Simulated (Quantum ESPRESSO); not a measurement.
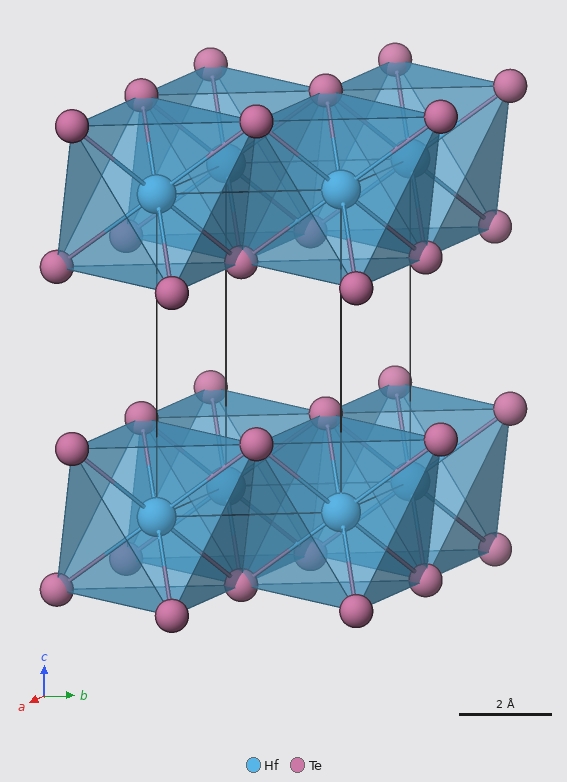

**Figure 1.** The input geometry (polyhedral view of the cell of the calculation, seen slightly off an axis; polyhedra are completed across the faces of the cell).

## Single-point calculation, with input and output: HfTe$_{2}$ (part 1 of 2)

HfTe$_{2}$ (P-3m1, 3 atoms in the cell), computed with Kohn-Sham DFT of a periodic cell, PBE, SSSP 1.3 efficiency PBE, no spin polarisation (Quantum ESPRESSO 7.5).

The structure derives from a Materials Project entry. The volume is scaled by 1.06.

What the program printed:
```
This program is part of the open-source Quantum ESPRESSO suite
     for quantum simulation of materials; please cite
         "P. Giannozzi et al., J. Phys.:Condens. Matter 21 395502 (2009);
         "P. Giannozzi et al., J. Phys.:Condens. Matter 29 465901 (2017);
         "P. Giannozzi et al., J. Chem. Phys. 152 154105 (2020);
          URL
     in publications or presentations arising from this work. More details at

     Message from routine setup:
     using ibrav=0 with symmetry is DISCOURAGED, use correct ibrav instead

     Subspace diagonalization in iterative solution of the eigenvalue problem:
     a serial algorithm will be used

     G-vector sticks info
     --------------------
     sticks:   dense  smooth     PW     G-vecs:    dense   smooth      PW
     Sum        1789     967    283               108223    43501    6701

     Using Slab Decomposition

     bravais-lattice index     =            0
     lattice parameter (alat)  =       7.6925  a.u.
     unit-cell volume          =     694.3884 (a.u.)^3
     number of atoms/cell      =            3
     number of atomic types    =            2
     number of electrons       =        24.00
     number of Kohn-Sham states=           19
     kinetic-energy cutoff     =      60.0000  Ry
     charge density cutoff     =     440.0000  Ry
     scf convergence threshold =      6.0E-10
     mixing beta               =       0.5000
     number of iterations used =            8  plain     mixing
     Exchange-correlation= SLA  PW   PBE  PBE
                           (   1   4   3   4   0   0   0)

     celldm(1)=   7.692513  celldm(2)=   0.000000  celldm(3)=   0.000000
     celldm(4)=   0.000000  celldm(5)=   0.000000  celldm(6)=   0.000000

     crystal axes: (cart. coord. in units of alat)
               a(1) = (   1.000000   0.000000   0.000000 )
               a(2) = (  -0.500000   0.866025   0.000000 )
               a(3) = (   0.000000   0.000000   1.761437 )

     reciprocal axes: (cart. coord. in units 2 pi/alat)
               b(1) = (  1.000000  0.577350 -0.000000 )
               b(2) = (  0.000000  1.154701  0.000000 )
               b(3) = (  0.000000 -0.000000  0.567718 )

     PseudoPot. # 1 for Hf read from file:
     Hf-sp.oncvpsp.upf
     Pseudo is Norm-conserving + core correction, Zval = 12.0
     Generated using ONCVPSP code by D. R. Hamann
     Using radial grid of 1656 points,  8 beta functions with:
                l(1) =   0
                l(2) =   0
                l(3) =   1
                l(4) =   1
                l(5) =   2
                l(6) =   2
                l(7) =   3
                l(8) =   3

     PseudoPot. # 2 for Te read from file:
     Te_pbe_v1.uspp.F.UPF
     Pseudo is Ultrasoft + core correction, Zval =  6.0
     Generated by new atomic code, or converted to UPF format
     Using radial grid of  891 points,  5 beta functions with:
                l(1) =   0
                l(2) =   0
                l(3) =   1
                l(4) =   1
                l(5) =   2
     Q(r) pseudized with  6 coefficients,  rinner =    1.800   1.800   1.800
                                                       1.800   1.800

     atomic species   valence    mass     pseudopotential
     Hf               12.00   178.49000     Hf( 1.00)
     Te                6.00   127.60000     Te( 1.00)

     12 Sym. Ops., with inversion, found

   Cartesian axes

     site n.     atom                  positions (alat units)
         1        Hf     tau(   1) = (   0.0000000   0.0000000   0.0000000  )
         2        Te     tau(   2) = (   0.5000000   0.2886751   1.3258327  )
         3        Te     tau(   3) = (  -0.0000000   0.5773503   0.4356046  )

     number of k points=    35  Fermi-Dirac smearing, width (Ry)=  0.0037
                       cart. coord. in units 2pi/alat
        k(    1) = (   0.0000000   0.0000000   0.0000000), wk =   0.0078125
        k(    2) = (   0.0000000   0.0000000   0.1419295), wk =   0.0156250
        k(    3) = (   0.0000000   0.0000000  -0.2838591), wk =   0.0078125
        k(    4) = (   0.0000000   0.1443376   0.0000000), wk =   0.0468750
        k(    5) = (   0.0000000   0.1443376   0.1419295), wk =   0.0468750
        k(    6) = (   0.0000000   0.1443376  -0.2838591), wk =   0.0468750
        k(    7) = (   0.0000000   0.2886751   0.0000000), wk =   0.0468750
        k(    8) = (   0.0000000   0.2886751   0.1419295), wk =   0.0468750
        k(    9) = (   0.0000000   0.2886751  -0.2838591), wk =   0.0468750
        k(   10) = (   0.0000000   0.4330127   0.0000000), wk =   0.0468750
        k(   11) = (   0.0000000   0.4330127   0.1419295), wk =   0.0468750
        k(   12) = (   0.0000000   0.4330127  -0.2838591), wk =   0.0468750
        k(   13) = (   0.0000000  -0.5773503   0.0000000), wk =   0.0234375
        k(   14) = (   0.0000000  -0.5773503   0.1419295), wk =   0.0468750
        k(   15) = (   0.0000000  -0.5773503  -0.2838591), wk =   0.0234375
        k(   16) = (   0.1250000   0.2165064   0.0000000), wk =   0.0468750
        k(   17) = (   0.1250000   0.2165064   0.1419295), wk =   0.0937500
        k(   18) = (   0.1250000   0.2165064  -0.2838591), wk =   0.0468750
        k(   19) = (   0.1250000   0.3608439   0.0000000), wk =   0.0937500
        k(   20) = (   0.1250000   0.3608439   0.1419295), wk =   0.0937500
        k(   21) = (   0.1250000   0.3608439  -0.2838591), wk =   0.0937500
        k(   22) = (   0.1250000   0.5051815   0.0000000), wk =   0.0937500
        k(   23) = (   0.1250000   0.5051815   0.1419295), wk =   0.0937500
        k(   24) = (   0.1250000   0.5051815  -0.2838591), wk =   0.0937500
        k(   25) = (   0.2500000   0.4330127   0.0000000), wk =   0.0468750
        k(   26) = (   0.2500000   0.4330127   0.1419295), wk =   0.0937500
        k(   27) = (   0.2500000   0.4330127  -0.2838591), wk =   0.0468750
        k(   28) = (   0.2500000   0.5773503   0.0000000), wk =   0.0468750
        k(   29) = (   0.2500000   0.5773503   0.1419295), wk =   0.0937500
        k(   30) = (   0.2500000   0.5773503  -0.2838591), wk =   0.0468750
        k(   31) = (   0.0000000   0.1443376  -0.1419295), wk =   0.0468750
        k(   32) = (   0.0000000   0.2886751  -0.1419295), wk =   0.0468750
        k(   33) = (   0.0000000   0.4330127  -0.1419295), wk =   0.0468750
        k(   34) = (  -0.1250000   0.3608439  -0.1419295), wk =   0.0937500
        k(   35) = (  -0.1250000   0.5051815  -0.1419295), wk =   0.0937500

     Dense  grid:   108223 G-vectors     FFT dimensions: (  54,  54,  96)

     Smooth grid:    43501 G-vectors     FFT dimensions: (  40,  40,  72)

     Initial potential from superposition of free atoms

     starting charge      23.9977, renormalised to      24.0000
     Starting wfcs are   18 randomized atomic wfcs +    1 random wfcs

     Self-consistent Calculation

     iteration #  1     ecut=    60.00 Ry     beta= 0.50
     Davidson diagonalization with overlap
     ethr =  1.00E-02,  avg # of iterations =  5.0

     Threshold (ethr) on eigenvalues was too large:
     Diagonalizing with lowered threshold

     Davidson diagonalization with overlap
     ethr =  4.66E-04,  avg # of iterations =  1.9

     total energy              =    -165.97682382 Ry
     estimated scf accuracy    <       0.11036533 Ry

     iteration #  2     ecut=    60.00 Ry     beta= 0.50
     Davidson diagonalization with overlap
     ethr =  4.60E-04,  avg # of iterations =  2.2

     total energy              =    -165.97736409 Ry
     estimated scf accuracy    <       0.14208035 Ry

     iteration #  3     ecut=    60.00 Ry     beta= 0.50
     Davidson diagonalization with overlap
     ethr =  4.60E-04,  avg # of iterations =  2.0

     total energy              =    -166.00609573 Ry
     estimated scf accuracy    <       0.01881082 Ry

     iteration #  4     ecut=    60.00 Ry     beta= 0.50
     Davidson diagonalization with overlap
     ethr =  7.84E-05,  avg # of iterations =  1.3

     total energy              =    -166.00810952 Ry
     estimated scf accuracy    <       0.00078233 Ry

     iteration #  5     ecut=    60.00 Ry     beta= 0.50
     Davidson diagonalization with overlap
     ethr =  3.26E-06,  avg # of iterations =  4.6

     total energy              =    -166.00818706 Ry
     estimated scf accuracy    <       0.00008295 Ry

     iteration #  6     ecut=    60.00 Ry     beta= 0.50
     Davidson diagonalization with overlap
     ethr =  3.46E-07,  avg # of iterations =  1.8

     total energy              =    -166.00820364 Ry
     estimated scf accuracy    <       0.00000129 Ry

     iteration #  7     ecut=    60.00 Ry     beta= 0.50
     Davidson diagonalization with overlap
     ethr =  5.38E-09,  avg # of iterations =  3.9

     total energy              =    -166.00820462 Ry
     estimated scf accuracy    <       0.00000013 Ry

     iteration #  8     ecut=    60.00 Ry     beta= 0.50
     Davidson diagonalization with overlap
     ethr =  5.31E-10,  avg # of iterations =  2.3

     total energy              =    -166.00820468 Ry
     estimated scf accuracy    <       0.00000008 Ry

     iteration #  9     ecut=    60.00 Ry     beta= 0.50
     Davidson diagonalization with overlap
     ethr =  3.25E-10,  avg # of iterations =  2.0

     End of self-consistent calculation

          k = 0.0000 0.0000 0.0000 (  5481 PWs)   bands (ev):

   -56.8438 -25.3767 -25.3767 -25.3669  -5.3771  -4.2580   1.7124   4.3183
     4.3183   6.1210   6.6017   6.6017   7.2878   7.2976   7.2976  10.1240
    10.1240  10.1448  10.6548

          k = 0.0000 0.0000 0.1419 (  5487 PWs)   bands (ev):

   -56.8438 -25.3767 -25.3767 -25.3669  -5.3053  -4.3796   2.0688   4.3328
     4.3328   5.2051   6.5444   6.5444   7.2908   7.2908   7.5490  10.2644
    10.2644  10.7381  10.9869

          k = 0.0000 0.0000-0.2839 (  5482 PWs)   bands (ev):

   -56.8438 -25.3767 -25.3767 -25.3669  -5.2119  -4.5206   2.5956   4.3415
     4.3478   4.3478   6.4888   6.4888   7.2836   7.2836   7.6427  10.4145
    10.4145  10.8694  12.0168

          k = 0.0000 0.1443 0.0000 (  5481 PWs)   bands (ev):

   -56.8437 -25.3836 -25.3783 -25.3655  -5.2375  -4.2210   1.8945   3.9746
     4.3589   5.3350   6.0540   6.1198   7.1666   7.7855   7.8210   9.6924
    10.0660  10.9891  11.6189

          k = 0.0000 0.1443 0.1419 (  5469 PWs)   bands (ev):

   -56.8437 -25.3836 -25.3783 -25.3655  -5.1685  -4.3313   2.2120   3.9068
     4.3517   5.1742   5.5881   6.0734   7.2187   7.8288   8.1539   9.6523
     9.9872  11.4303  11.6961

          k = 0.0000 0.1443-0.2839 (  5464 PWs)   bands (ev):

   -56.8437 -25.3836 -25.3783 -25.3655  -5.0749  -4.4664   2.7248   3.6186
     4.3826   4.9446   5.3083   5.9869   7.2393   7.8157   8.3117   9.6188
    10.2118  11.6661  12.2271

          k = 0.0000 0.2887 0.0000 (  5460 PWs)   bands (ev):

   -56.8433 -25.4003 -25.3822 -25.3621  -4.8621  -4.1306   2.3576   3.3820
     3.7910   4.4117   5.4741   5.6067   6.8656   8.2520   8.2818  10.0130
    10.2162  11.4058  12.0945

          k = 0.0000 0.2887 0.1419 (  5456 PWs)   bands (ev):

   -56.8433 -25.4003 -25.3822 -25.3621  -4.8106  -4.2003   2.4363   3.3678
     3.7873   4.3663   5.5572   5.6254   6.7993   8.3298   8.6982   9.4790
     9.9673  10.8069  11.8446

          k = 0.0000 0.2887-0.2839 (  5466 PWs)   bands (ev):

   -56.8433 -25.4002 -25.3822 -25.3621  -4.7143  -4.3240   2.7917   3.0448
     4.0957   4.3940   5.0979   5.4972   6.8610   8.3471   8.6606   9.5197
    10.0463  11.0201  11.9964

          k = 0.0000 0.4330 0.0000 (  5440 PWs)   bands (ev):
```

A run of the PBE single point behind this (3 atoms in its input) took 85 s on one thread of AMD EPYC 7R43 (Zen 3). Command: `OMP_NUM_THREADS=1 pw.x -in pw.in > pw.out`. The host was shared with other jobs, which can slow a run.
